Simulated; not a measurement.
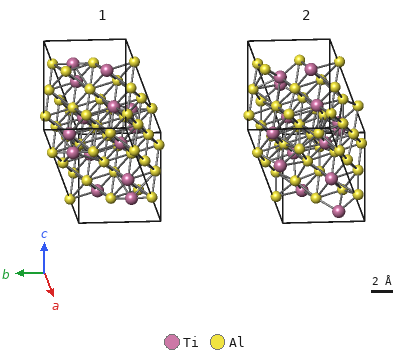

Two geometries of a defect cell of composition Ti2Al5, drawn at one scale. One is the start of a relaxation, the other its converged end. The picture is a ball-and-stick view of the larger cell on standard axes (2 times the calculation's cell) (origin shifted), seen from a free direction.

Level of theory: DFT PBE, scalar-relativistic, plane waves, PAW. (plane-wave cutoff 420 eV; k-point mesh 4 × 4 × 4; occupations gaussian; smearing width 0.1 eV; mesh shifted by (0.5, 0.5, 0.5); no spin polarisation; atoms relaxed in a fixed cell; force threshold 0.02 eV/Å; at most 60 steps)

Which of the two is the end point?

Answer. Structure 2 is the relaxed one. Case: Ti interstitial, charge +0, atoms relaxed. After 14 geometry steps the energy has fallen by 8.056 eV per cell of the calculation. Largest force component: 9.7 eV/Å at the start, 0.0028 eV/Å at the end. The atom that moves furthest is a Ti atom (1.32 Å along [0 −1 −3]). By element the largest moves are Ti 1.32 Å, Al 0.57 Å. The cell stays as it was. Some distances before and after: Al–Ti 4.240 → 2.840 Å, Al–Ti 4.353 → 3.047 Å, Al–Ti 2.719 → 4.022 Å, Ti–Ti 1.984 → 3.286 Å. New near contacts form, among them: Al–Ti (4.24 → 2.84 Å). Near contacts open, among them: Al–Ti (2.72 → 4.02 Å), Ti–Ti (1.98 → 3.29 Å).

Limits of the set-up: the periodic images lie only 7.5 Å apart, so the values are limited by the cell's size.

Time and hardware: the PBE relaxation behind this (21 atoms in its input) took 7.9 min of wall time on 4 threads of Arm Neoverse V1, with a peak memory of 1.3 GiB. Command: `dft run input.yaml --threads 4 --pin off --max-ram 10240MiB --backend cpu --events-out ev --progress --plain --runs-dir out`. The host was shared with other jobs. The program was a development build.
